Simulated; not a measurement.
This input was run:

```
crystal:
  lattice:
    - [5.7615861975, 0.0, 0.0]
    - [0.0, 5.8570264691, 0.0]
    - [0.0, 0.0, 23.917722665]
  atoms:
    - { symbol: "N", position: [0.0, 0.75, 0.3344800052] }
    - { symbol: "N", position: [0.0, 0.25, 0.3344800052] }
    - { symbol: "N", position: [0.5, 0.75, 0.3344800052] }
    - { symbol: "N", position: [0.5, 0.25, 0.3344800052] }
    - { symbol: Ta, position: [0.25, 0.0, 0.3698257178] }
    - { symbol: Ta, position: [0.25, 0.5, 0.3698257178] }
    - { symbol: Ta, position: [0.75, 0.0, 0.3698257178] }
    - { symbol: Ta, position: [0.75, 0.5, 0.3698257178] }
    - { symbol: "N", position: [0.0, 0.5, 0.4405171431] }
    - { symbol: "N", position: [0.0, 0.0, 0.4405171431] }
    - { symbol: "N", position: [0.5, 0.5, 0.4405171431] }
    - { symbol: "N", position: [0.5, 0.0, 0.4405171431] }
    - { symbol: Ta, position: [0.2498784666, 0.7508133447, 0.4771925375] }
    - { symbol: Ta, position: [0.2498782054, 0.2491845027, 0.4771988888] }
    - { symbol: Ta, position: [0.7501215851, 0.7508405837, 0.4772018068] }
    - { symbol: Ta, position: [0.7501050921, 0.2491973172, 0.4771958023] }
    - { symbol: "N", position: [1.25623e-05, 0.2498112669, 0.5489454816] }
    - { symbol: "N", position: [1.30321e-05, 0.7501651835, 0.5489511715] }
    - { symbol: "N", position: [0.4999833165, 0.2494813798, 0.5468801426] }
    - { symbol: "N", position: [0.4999585524, 0.7504832109, 0.5468743275] }
    - { symbol: Ta, position: [0.2512912062, 0.4999528818, 0.5810661815] }
    - { symbol: Ta, position: [0.2522036506, -8.13922e-05, 0.5897077427] }
    - { symbol: Ta, position: [0.7487036231, 0.4999892441, 0.5810691576] }
    - { symbol: Ta, position: [0.7478373408, 3.05971e-05, 0.5897135651] }
basis:
  ecutwfc: 420
kpoints:
  mp_grid: { grid: [3, 3, 1] }
hamiltonian:
  xc: pbe
  dispersion: d3bj
scf:
  occupations: { method: gaussian, width: 0.1 }
output:
  forces: true
  eigenvalues: true
  write_density: true
  volumetric_format: npy
efield:
  axis: 3
  dipole_correction: true
  ramp_width: 0.04
```

Run as:
```bash
dft run input.yaml --threads 4 --pin off --max-ram 10240MiB --backend cpu --events-out ev --progress --plain --runs-dir out
```

What does the potential across the slab give for the work function?

The work function is 5.42 eV at the right face and 6.33 eV at the left. The vacuum level is 0.90 eV higher at the left than at the right, so the slab carries a dipole along its normal; the ramp in the vacuum, at or near the edge of the plot, is the dipole correction that keeps each side flat. The outermost atoms are 6.1 Å apart, which leaves 17.8 Å of vacuum in a cell 23.9 Å high.

The atoms aren't at rest in this cell (largest force 3.3 eV/Å), so the relaxed material can differ. Spin-orbit coupling is left out, which matters for Ta.

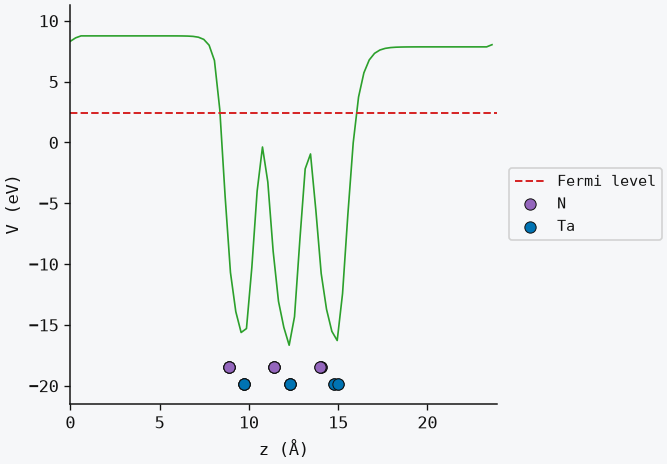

Plane-averaged electrostatic potential energy of an electron across the slab; circles at the bottom mark the heights of the atoms.

Cost: the PBE+D3(BJ) single point behind this (24 atoms in its input) needed 20 s (wall time) on 4 threads of Intel Xeon Platinum 8259CL (Skylake/Cascade Lake), with a peak memory of 2.1 GiB. The host was shared with other jobs. The program was a development build.
